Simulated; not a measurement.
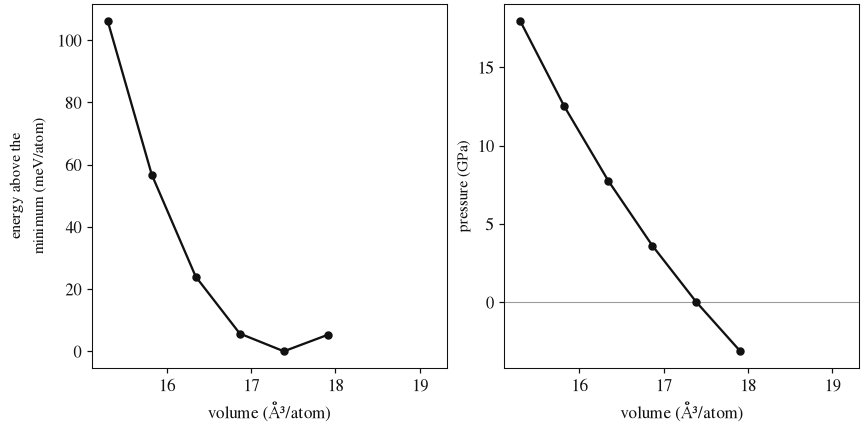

The plot gives the computed energy above the minimum and pressure against volume for Ti, space group P6_3/mmc (No. 194).

Structure:
```
CELL_PARAMETERS angstrom
2.93858 0.00000 0.00000
-1.46929 2.54489 0.00000
0.00000 0.00000 4.65043
ATOMIC_POSITIONS crystal
Ti 0.33333 0.66667 0.25000
Ti 0.66667 0.33333 0.75000
```

How it was computed, with an electronic-structure code: third-order Birch-Murnaghan fit to density functional energies at scaled volumes of the given relaxed cell, shape and atoms relaxed at each volume; energies count from the fitted minimum; plane waves with PAW datasets, Γ-centred k mesh. Level: PBE, no spin polarisation.

wave cutoff 420 eV; k mesh 18×18×10; occupations Gaussian; smearing width 0.1 eV.

The points at volume 18.432 Å³/atom and 19.128 Å³/atom are left out of the plot. What values does the calculation give there?

```json
{"volume (Å³/atom)": "18.432", "energy above the minimum (meV/atom)": "20.1", "pressure (GPa)": "-5.86"}
{"volume (Å³/atom)": "19.128", "energy above the minimum (meV/atom)": "52.7", "pressure (GPa)": "-8.95"}
```

Wall times with 2 atoms in the input, where recorded: PBE fixed-volume relaxation (7 runs), 9.9 to 17 s each; PBE cell relaxation, 26 s. They ran on one thread of Arm Neoverse V2. The times give a sense of scale, and aren't a controlled comparison. The hosts were shared, and the program was a development build.
